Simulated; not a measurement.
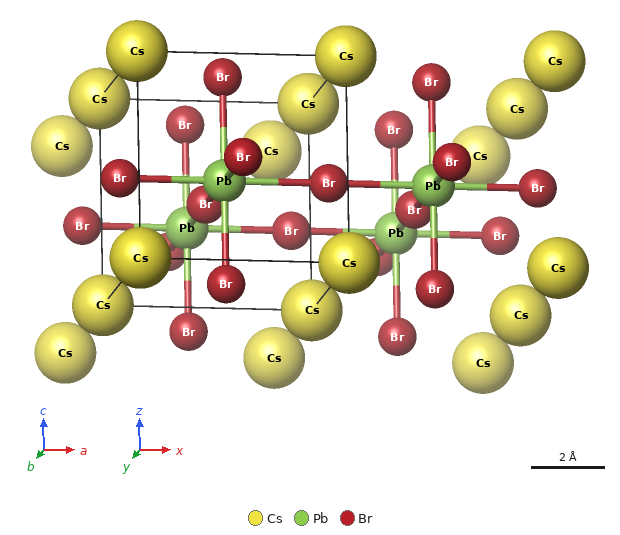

Energy scan for solid CsPbBr3 (Pm-3m), in which Br3 (one in each cell of 5 atoms) is moved over the plane of the Cartesian directions x and z, all else fixed. The picture shows the reference cell. A ball-and-stick model of the cell of the calculation, repeated 2 × 2 × 1 with one cell outlined, seen nearly along the normal of the scanned plane, with a slight tilt.

Method: DFT PBEsol, scalar-relativistic, plane waves, PAW. Set-up: plane-wave cutoff 420 eV; k-point mesh 6 × 6 × 6; occupations gaussian; smearing width 0.05 eV; no spin polarisation. Energies (free energies at the smearing named) are counted from the cell as listed in its source, which wasn't relaxed.

```
CELL_PARAMETERS angstrom
5.87000 0.00000 0.00000
0.00000 5.87000 0.00000
0.00000 0.00000 5.87000
ATOMIC_POSITIONS crystal
Cs 0.00000 0.00000 0.00000
Pb 0.50000 0.50000 0.50000
Br 0.00000 0.50000 0.50000
Br 0.50000 0.00000 0.50000
Br 0.50000 0.50000 0.00000
```

> Give the energy at each point on a grid with rows −0.450, −0.225, 0.000, 0.225, 0.450 and columns −0.450, −0.225, 0.000, 0.225, 0.450 (displacement along x (Å); displacement along z (Å)).

Rows: displacement along x (Å); columns: displacement along z (Å); values in meV/cell.

|  | −0.450 | −0.225 | 0.000 | 0.225 | 0.450 |
| --- | --- | --- | --- | --- | --- |
| −0.450 | 383 | 405 | 415 | 405 | 383 |
| −0.225 | 80 | 71 | 70 | 71 | 80 |
| 0.000 | 16 | 3 | 0 | 3 | 16 |
| 0.225 | 80 | 71 | 70 | 71 | 80 |
| 0.450 | 383 | 405 | 415 | 405 | 383 |

In pairs of (displacement along x (Å); displacement along z (Å)): the lowest computed point lies at (0.000, 0.000) (0 meV/cell), the highest at (−0.450, 0.000), (0.450, 0.000) (415 meV/cell).  Over the ranges scanned the energy rises more along the first axis, the displacement along x.

Cost: 9 of the runs behind this (PBEsol single point; inputs of 5 atoms) needed 3.5 to 47 s of wall time each (median 27 s), on one thread of Arm Neoverse V2 or Intel Xeon 6975P-C (Granite Rapids). Launch command: `dft run input.yaml --threads 1 --pin off --max-ram 2560MiB --backend cpu --events-out ev --progress --plain --runs-dir out`. The hosts were shared with other jobs. The program was a development build.
